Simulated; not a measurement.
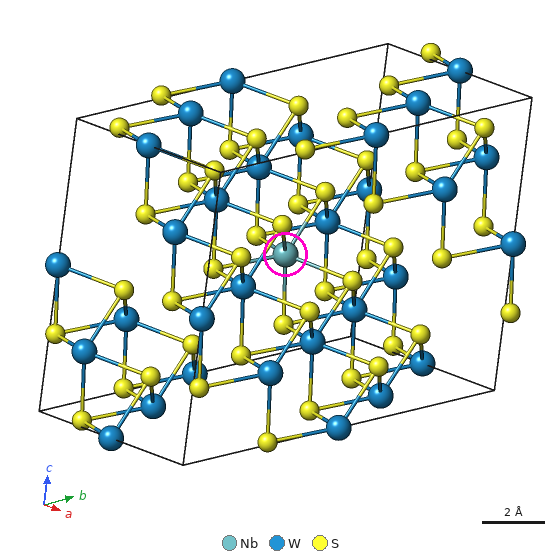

Ball-and-stick model, viewed slightly off an axis. The wireframe shows the supercell. The host is WS2, in a cell of 48 sites, and the cell carries a charge of +1. A ring marks the defect's site.

> What defect is present?

Niobium on a tungsten site (a substitutional impurity). It is bonded to six S in a trigonal prismatic arrangement at about 2.5 Å. Not all metal-metal contacts are counted.

The atoms were relaxed in the host's cell with DFT PBE, scalar-relativistic, plane waves, PAW.

A run of the PBE relaxation behind this (48 atoms in its input) took 1.8 min (wall time) on 4 threads of Arm Neoverse V2, with a peak memory of 2.7 GiB. The machine was shared, so the time is rough. The program was a development build.
